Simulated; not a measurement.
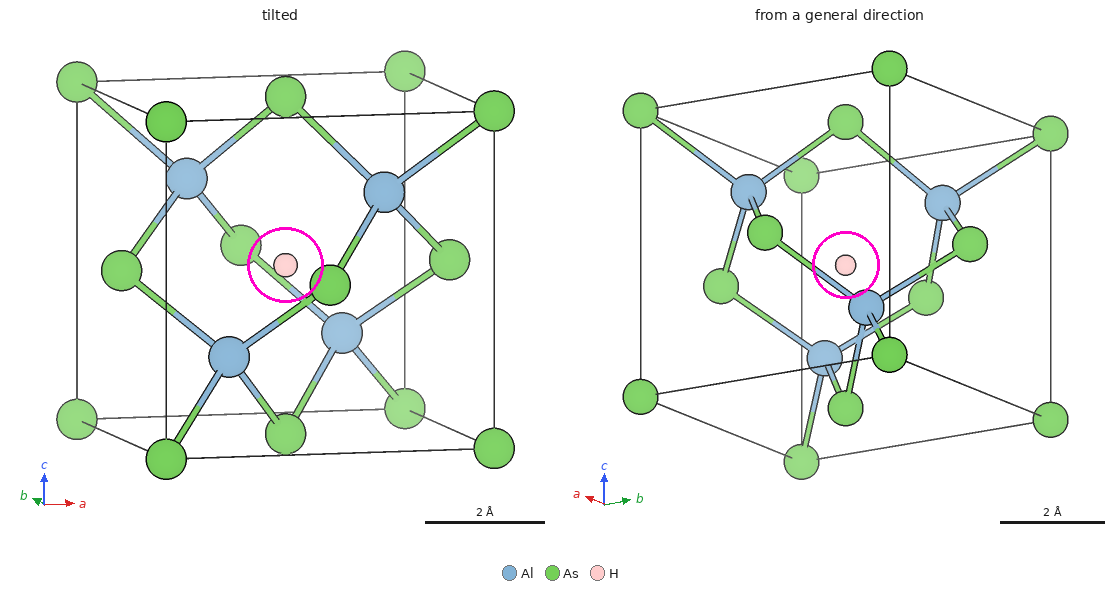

An orthographic ball-and-stick view of the structure, slightly off an axis and from a general direction. One supercell is framed, with atoms on its boundary repeated. The host is AlAs, in a cell of 8 sites, and the cell carries a charge of -1. A ring marks the defect's site.

> Name the defect and give its surroundings.

An interstitial hydrogen atom. It has no bonds drawn to it.

The atoms were relaxed in the host's cell with DFT PBE, scalar-relativistic, plane waves, PAW.

Run time: the PBE relaxation behind this (9 atoms in its input) took 3 s of wall time on 4 threads of Arm Neoverse V2, with a peak memory of 0.45 GiB. The machine was shared, and the program was a development build.
